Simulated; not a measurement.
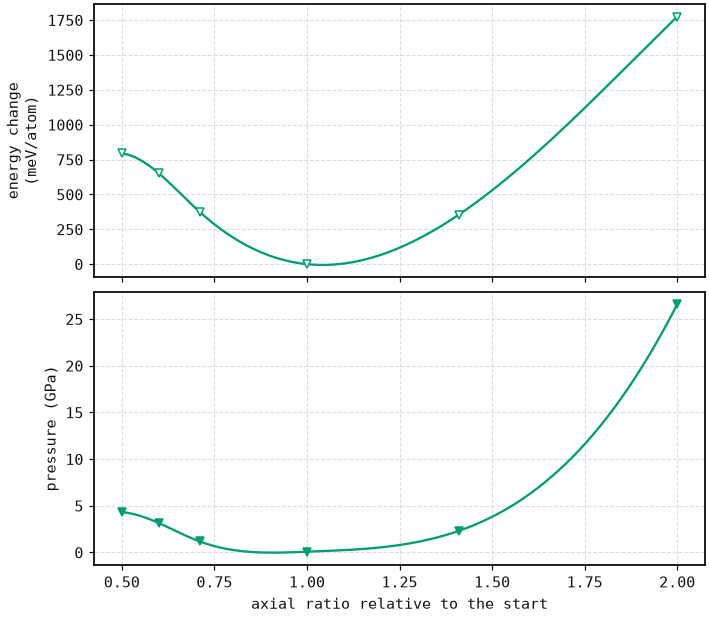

Figure. Energy change and pressure against relative axial ratio for Ti, space group Fm-3m (No. 225).

The energy change is 794 meV/atom at relative axial ratio 0.50 and 1775 meV/atom at 2.00; the lowest computed point is at relative axial ratio 1.00 (0 meV/atom), and no other minimum shows among the points. The pressure goes from 4.3 GPa at relative axial ratio 0.50 to 26.6 GPa at 2.00, not monotonically, with a low of 0.1 GPa at 1.00.

Method: deformation of a crystal at fixed volume, lengths along the axis scaled against those across it, fractional coordinates fixed, by plane-wave density functional theory with PAW datasets, free energies less that of the undisturbed cell, pressure positive in compression; scalar-relativistic. Level: PBEsol, no spin polarisation.

wave cutoff 420 eV; k mesh 28×28×28; occupations Gaussian; smearing width 0.15 eV; k shift (0, 0, 0) (mesh steps); start relaxed; path trigonal; axis direction (0.5774, 0.5774, 0.5774) (Cartesian unit vector).

Structure:
```xyz
1
Lattice="0.0000 2.0279 2.0279 2.0279 0.0000 2.0279 2.0279 2.0279 0.0000" Properties=species:S:1:pos:R:3 pbc="T T T"
Ti    0.0000    0.0000    0.0000
```

Timing: 6 of the runs behind this (PBEsol single point) took 14 to 69 s of wall time each (median 52 s), on one thread of Intel Xeon at 2.5 GHz (Skylake/Cascade Lake). Launch command: `dft run input.yaml --threads 1 --pin off --max-ram 2560MiB --backend cpu --events-out ev --progress --plain --runs-dir out`. The hosts were shared with other jobs. The program was a development build.
